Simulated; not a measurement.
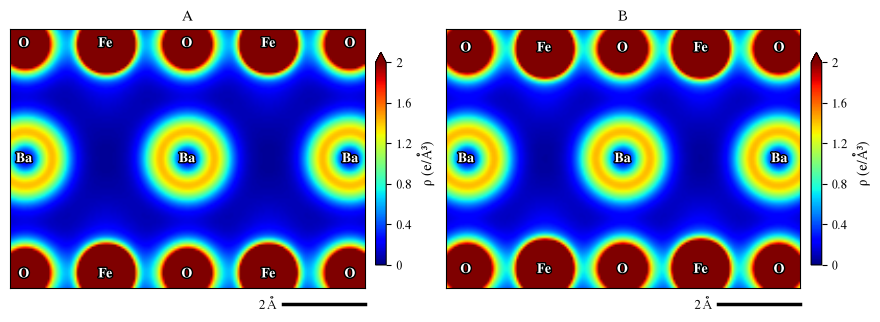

BaFeO3. The valence pseudo-density of two cells that differ in size, on the (110) plane of each (indices in the axes of the calculation cell), at one length scale and on one colour scale: A has 12.4 Å³ an atom and B 11.0.

Space group Pm-3m; spin-polarised.

These are results of DFT PBEsol, scalar-relativistic, plane waves, PAW, not measurements.

The density is the valence pseudo-density of a PAW calculation; it isn't the true density close to the nuclei.

What changes from the larger cell to the smaller?

Answer. From the larger cell to the smaller, the shortest Ba–O contact goes from 2.80 to 2.69 Å, and the density at its midpoint from 0.21 to 0.26 e/Å³; Fe–O goes from 1.98 to 1.90 Å, and the density at its midpoint from 0.63 to 0.75 e/Å³; the pressure goes from −8 to 12 GPa; the largest moment (Fe) goes from 2.8 to 2.6 μB.

Of two timed runs behind this (PBEsol single point; inputs of 5 atoms), the shorter took 18 s of wall time and the longer 32 s, on 2 threads of Intel Xeon Platinum 8259CL (Skylake/Cascade Lake). The hosts were shared, and the program was a development build.
